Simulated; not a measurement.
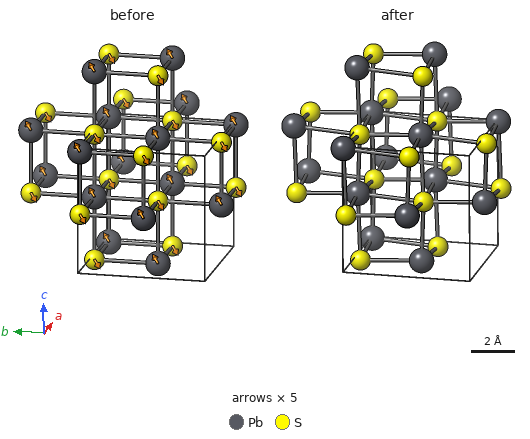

The structure of a crystal of PbS (set up in R3m) before (left) and after (right) a relaxation, at one scale. The orange arrows give the displacements (the part carried along by the change of the cell is left out), magnified 5 times.

The picture is a ball-and-stick view of the conventional cell (4 times the calculation's cell), seen from a free direction. Lengths and directions refer to the drawn axes.

Case: volume × 1.10, shape and atoms relaxed.

The calculation used DFT PBE+D3(BJ), scalar-relativistic, plane waves, PAW. (plane-wave cutoff 420 eV; k-point mesh 12 × 12 × 12; occupations gaussian; smearing width 0.02 eV; no spin polarisation; cell relaxed at fixed volume; force threshold 0.01 eV/Å; at most 30 steps)

### Describe what moved and what it gained.

After 8 accepted moves (10 points after the start) the energy has fallen by 5.8 meV per cell of the calculation. Largest force component: 0.0015 eV/Å at the start, 0.0013 eV/Å at the end. Pressure: −3.73 GPa at the start and −2.88 GPa at the end. The line search rejected the trial step at point 8 of the run, counted from 0. At 1 point the geometry stayed and the basis and grid were re-selected for the new cell (energy shift of less than 0.05 meV per cell of the calculation at most each time). The largest moves relative to the cell, 0.13 Å, are those of Pb and S atoms. Largest moves by element: Pb 0.13 Å, S 0.13 Å. The drawn cell changes at constant volume: a = b = c unchanged at 6.126 Å, α 90.0° → 89.2°, β 90.0° → 89.2°, γ 90.0° → 89.2°. Some distances before and after: Pb–S 3.065 → 3.219 Å, Pb–S 3.061 → 2.922 Å. Among the angles between lasting bonds that change: S–Pb–S 90.1° → 94.8°, Pb–S–Pb 90.1° → 94.8°. The space group (tolerance 0.01 Å) goes from Fm-3m (No. 225) to R3m (No. 160).

Run time: the PBE+D3(BJ) fixed-volume relaxation behind this (2 atoms in its input) took 2.4 min (wall time) on one thread of Arm Neoverse V2. Launch command: `dft run input.yaml --threads 1 --pin off --max-ram 2560MiB --backend cpu --events-out ev --progress --plain --runs-dir out`. The host was shared with other jobs. The program was a development build.
